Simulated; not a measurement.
Ga16SnAs15: several calculations on one system

### Relaxation

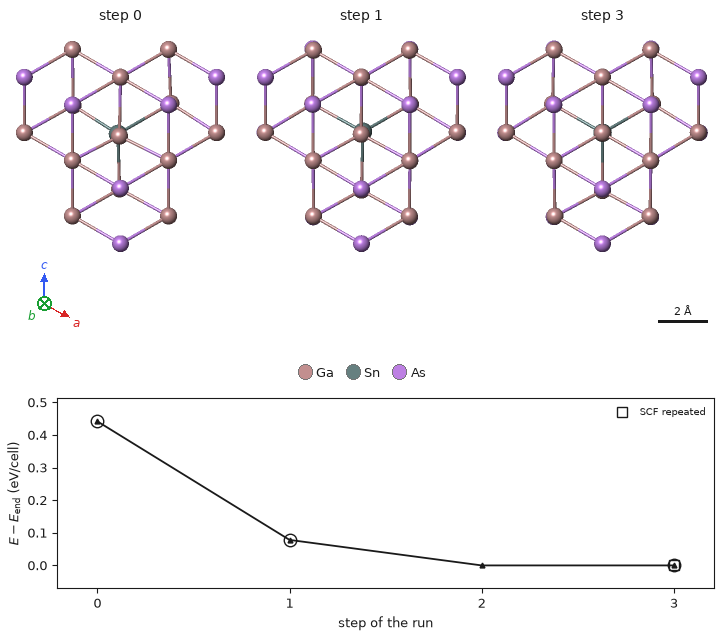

Frames of a relaxation of a defect cell of composition Ga₁₆SnAs₁₅, marked on the history of the run. Style: ball-and-stick. Shown: the atoms within 5.0 Å of the atom that moves most (axes of the cell of the calculation), along the b axis.

Case: Sn on a As site (c), charge +0, atoms relaxed at the host's cell.

Theory: DFT PBEsol, scalar-relativistic, plane waves, PAW. Set-up: plane-wave cutoff 420 eV; k-point mesh 3 × 3 × 3; occupations gaussian; smearing width 0.02 eV; collinear spin; atoms relaxed in a fixed cell; force threshold 0.025 eV/Å; at most 45 steps.

> Describe the path.

A Ga atom moves most: 0.14 Å along [1 1 3]. Largest moves by element: Ga 0.14 Å, Sn 0.13 Å, As 0.04 Å. The lattice vectors keep their values. Near-neighbour distances that change, for instance: Ga–Sn 2.380 → 2.550 Å, Ga–Sn 2.715 → 2.547 Å, As–Ga 2.316 → 2.441 Å, As–Ga 2.558 → 2.442 Å. Bond angles that change, for instance: As–Ga–As 116.3° → 111.3°, Sn–Ga–As 112.9° → 107.9°, Ga–Sn–Ga 114.3° → 109.4°. The energy falls by 0.442 eV per cell of the calculation in 2 accepted moves (3 points after the start). The largest force component goes from 1.8 to 0.016 eV/Å. 1 step only repeated the SCF at the same geometry. The program noted that the starting moments weren't kept. From step 0 to 1: the Sn atom moves most (0.19 Å), energy −0.364 eV per cell of the calculation. From step 1 to 3: the Sn atom moves most (0.07 Å), energy −78.3 meV per cell of the calculation.

```tsv
step	E − E(0), meV/atom	largest force component, eV/Å	note
0	0.00	1.7570	
1	-11.37	0.7663	
2	-13.81	0.0159	
3	-13.81	0.0159	same geometry, SCF repeated
```

### Relaxation

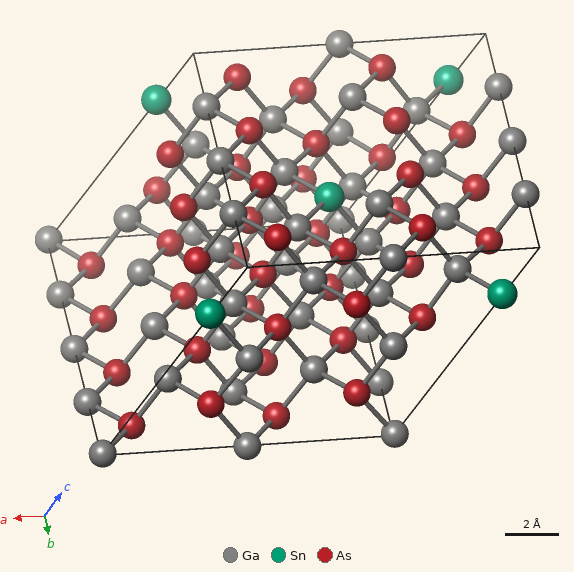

Starting structure of a defect cell of composition Ga$_{16}$SnAs$_{15}$ (cell charge −1). The picture is a ball-and-stick view of the conventional cell (2 times the calculation's cell), seen from a free direction. Lengths and directions refer to the drawn axes.

Case: Sn on a As site (c), charge -1, atoms relaxed at the host's cell.

The calculation used DFT PBEsol, scalar-relativistic, plane waves, PAW.

The input:
```yaml
crystal:
  lattice:
    - [5.6579528202, 5.6579528202, -5.6579528202]
    - [-5.6579528202, -5.6579528202, -5.6579528202]
    - [-5.6579528202, 5.6579528202, 5.6579528202]
  atoms:
    - { symbol: Ga, position: [0.248138914, -0.0015574681, 0.7372187079] }
    - { symbol: Ga, position: [0.4974232351, 0.7487417871, 0.7484215672] }
    - { symbol: Ga, position: [0.7512917472, 0.5013571976, 0.7518552988] }
    - { symbol: Ga, position: [0.748014703, -0.000354381, 0.250306838] }
    - { symbol: Ga, position: [-0.0089234349, 1.00111218, -0.0007704039] }
    - { symbol: Ga, position: [0.2478222164, 0.7337456318, -0.0068236099] }
    - { symbol: Ga, position: [0.5006306344, 0.4979432579, -0.0007591192] }
    - { symbol: Ga, position: [0.7479869601, 0.250267569, -0.000915429] }
    - { symbol: Ga, position: [-0.0012689507, 0.2469696645, 0.7483210484] }
    - { symbol: Ga, position: [0.500669854, -0.0004209187, 0.4975220563] }
    - { symbol: Ga, position: [0.7512166969, 0.7518490457, 0.5007427046] }
    - { symbol: Ga, position: [-0.0011066519, 0.7487736695, 0.2467483157] }
    - { symbol: Ga, position: [0.2496276446, 0.4982295638, 0.2502359919] }
    - { symbol: Ga, position: [0.5136271547, 0.2650323758, 0.2634600625] }
    - { symbol: Ga, position: [0.0023527157, 0.5011717649, 0.5008132517] }
    - { symbol: Ga, position: [0.249588236, 0.2503737646, 0.4974833048] }
    - { symbol: Sn, position: [0.2461968836, -0.0040420194, -0.0040794133] }
    - { symbol: As, position: [0.501461725, 0.7471740971, -0.0007356661] }
    - { symbol: As, position: [0.7497622602, 0.4995155914, -0.0006980476] }
    - { symbol: As, position: [0.7497581398, -0.0005667883, 0.4993168338] }
    - { symbol: As, position: [-0.0028991888, -0.000436188, 0.2507985586] }
    - { symbol: As, position: [0.2497372372, 0.747305785, 0.2506186341] }
    - { symbol: As, position: [0.5019924825, 0.5036349592, 0.2516381347] }
    - { symbol: As, position: [0.753804237, 0.2520653279, 0.2516960556] }
    - { symbol: As, position: [-0.0026496748, 0.2513225279, -0.0006837973] }
    - { symbol: As, position: [0.5012029323, -0.0005396807, 0.7466312629] }
    - { symbol: As, position: [0.7459904656, 0.7482535478, 0.7478589098] }
    - { symbol: As, position: [-0.0018958368, 0.7478976436, 0.4951673146] }
    - { symbol: As, position: [0.249901261, 0.4996831671, 0.4993550185] }
    - { symbol: As, position: [0.5021633124, 0.2520634372, 0.5033761447] }
    - { symbol: As, position: [-0.002160167, 0.4952494112, 0.7473677657] }
    - { symbol: As, position: [0.2496717113, 0.2512229714, 0.7467582497] }
  host:
    lattice:
      - [0.0, 2.8289764101, 2.8289764101]
      - [2.8289764101, 0.0, 2.8289764101]
      - [2.8289764101, 2.8289764101, 0.0]
    atoms:
      - { symbol: Ga, position: [0.0, 0.0, 0.0] }
      - { symbol: As, position: [0.75, 0.75, 0.75] }
total_charge: -1
basis:
  ecutwfc: 420
  xc_grid: 2
kpoints:
  mp_grid: { grid: [3, 3, 3], shift: [0.0, 0.0, 0.0] }
hamiltonian:
  xc: pbesol
scf:
  occupations: { method: gaussian, width: 0.02 }
output:
  forces: true
  stress: false
  eigenvalues: true
  charged_corrections:
    defect_position: [0.25, 0.0, 0.0]
    epsilon: [[16.1952, 0.0, 0.0], [0.0, 16.1952, 0.0], [0.0, 0.0, 16.1952]]
  write_density: true
  write_potential: true
  elf: true
  volumetric_format: npy
relax:
  adjacent_minimum: "off"
  f_tol: 0.025
  max_steps: 45
```

Launched with:
```bash
dft run input.yaml --threads 4 --pin off --max-ram 8192MiB --backend cpu --events-out ev --progress --plain --runs-dir out
```

Q: Where does the relaxation end?

A: After 2 accepted moves (3 points after the start) the energy has fallen by 72.6 meV per cell of the calculation. Largest force component: 0.6 eV/Å at the start, 0.0063 eV/Å at the end. 1 step only repeated the SCF at the same geometry. Ga6 moves most: 0.066 Å roughly along [−3 0 −1]. By element the largest moves are Ga 0.066 Å, Sn 0.035 Å, As 0.010 Å. The cell stays as it was. Near-neighbour distances that change, for instance: Ga14–Sn17 2.627 → 2.529 Å, Ga6–As31 2.400 → 2.444 Å, Ga6–Sn17 2.566 → 2.530 Å, Ga6–As22 2.475 → 2.446 Å. Bond angles that change, for instance: As18–Ga6–As31 113.3° → 110.6°, Sn17–Ga6–As22 106.0° → 108.3°. Cost: 9.1 min on 4 threads of Intel(R) Xeon(R) Processor @ 2.10GHz (Emerald Rapids) (shared host), peak memory 4.8 GiB.

After the run, drawn alike:

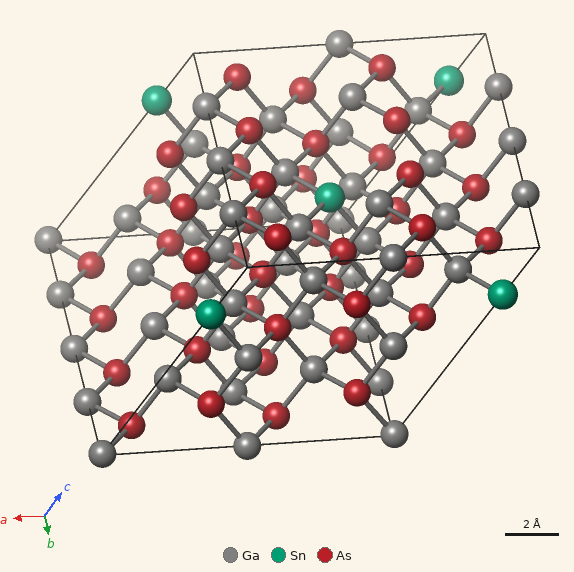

Limits of the set-up: the cell is charged, on a uniform background, and energies carry no finite-size correction.

### Defect

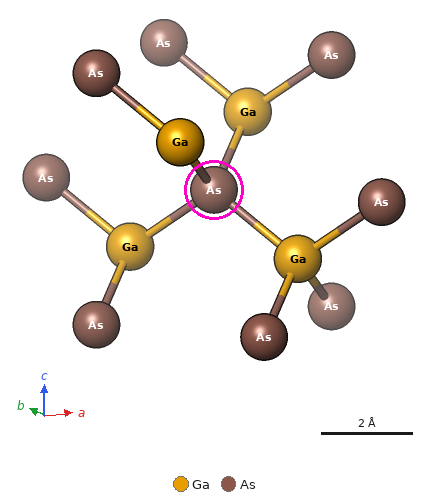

Perfect GaAs. A ball-and-stick model of the atoms within 4.6 Å of one point, in a slice 4.2 Å thick across the line of sight, seen slightly off an axis.

All numbers below come from DFT PBEsol, scalar-relativistic, plane waves, PAW. Set-up: plane-wave cutoff 420 eV; k-point mesh 3 × 3 × 3; occupations gaussian; smearing width 0.02 eV; collinear spin. The cell is small and the k-mesh coarse, so the numbers are rough. The axes drawn are those of the host's conventional cell.

An arsenic atom is replaced by tin at the ringed place, in charge state 0. The supercell has 32 sites, and the atoms are relaxed at the host's cell.

Question: How do the neighbours respond?

Answer: In the host the As atom has 4 Ga at 2.45 Å; the Sn atom ends with 4 Ga at 2.55 Å. Of the host's atoms, a gallium atom moves furthest from its site, by 0.10 Å.

The relaxed defect, seen from the same direction:

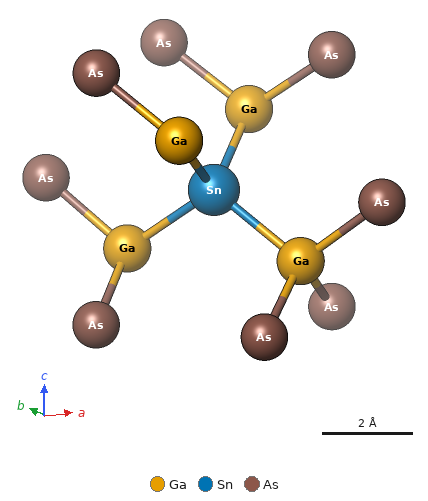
